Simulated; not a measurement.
System: W, space group Im-3m (No. 229).

Structure:
```
CELL_PARAMETERS angstrom
-1.59730 1.59730 1.59730
1.59730 -1.59730 1.59730
1.59730 1.59730 -1.59730
ATOMIC_POSITIONS crystal
W 0.00000 0.00000 0.00000
```

Method: deformation of a crystal at fixed volume, lengths along the axis scaled against those across it, fractional coordinates fixed, by plane-wave density functional theory with PAW datasets, free energies less that of the undisturbed cell, pressure positive in compression; scalar-relativistic. Level: r2SCAN, no spin polarisation.

| setting | value |
| --- | --- |
| wave cutoff | 500 eV |
| k mesh | 24×24×24 |
| occupations | Gaussian |
| smearing width | 0.15 eV |
| k shift | (0, 0, 0) (mesh steps) |
| start | as given |
| path | trigonal |
| axis direction | (0.5774, 0.5774, 0.5774) (Cartesian unit vector) |

What does the calculation give for the energy change and pressure against relative axial ratio? The relative axial ratio takes the values 0.50, 0.60, 0.71, 0.85, 0.93, 1.00, 1.08, 1.20, 1.41, 1.70, 2.00.

The energy change is 11882 meV/atom at relative axial ratio 0.50 and 1683 meV/atom at 2.00; the lowest computed point is at relative axial ratio 1.00 (0 meV/atom), and no other minimum shows. The pressure goes from 253 GPa at relative axial ratio 0.50 to 28 GPa at 2.00, not monotonically, with a low of −7 GPa at 1.00, and changes sign near 0.85 and 1.22.

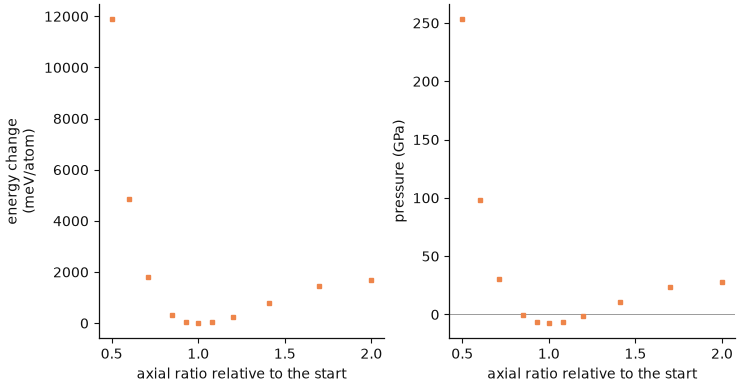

Keep in mind: atoms far too close at some points of the scan; reference crystal is not relaxed.

Time and hardware: 11 of the runs behind this (r2SCAN single point) took 6.7 to 25 s of wall time each (median 20 s), on one thread of Arm Neoverse V1 or Intel Xeon Platinum 8488C (Sapphire Rapids). Launch command: `dft run input.yaml --threads 1 --pin off --max-ram 2560MiB --backend cpu --events-out ev --progress --plain --runs-dir out`. The hosts were shared, and the program was a development build.
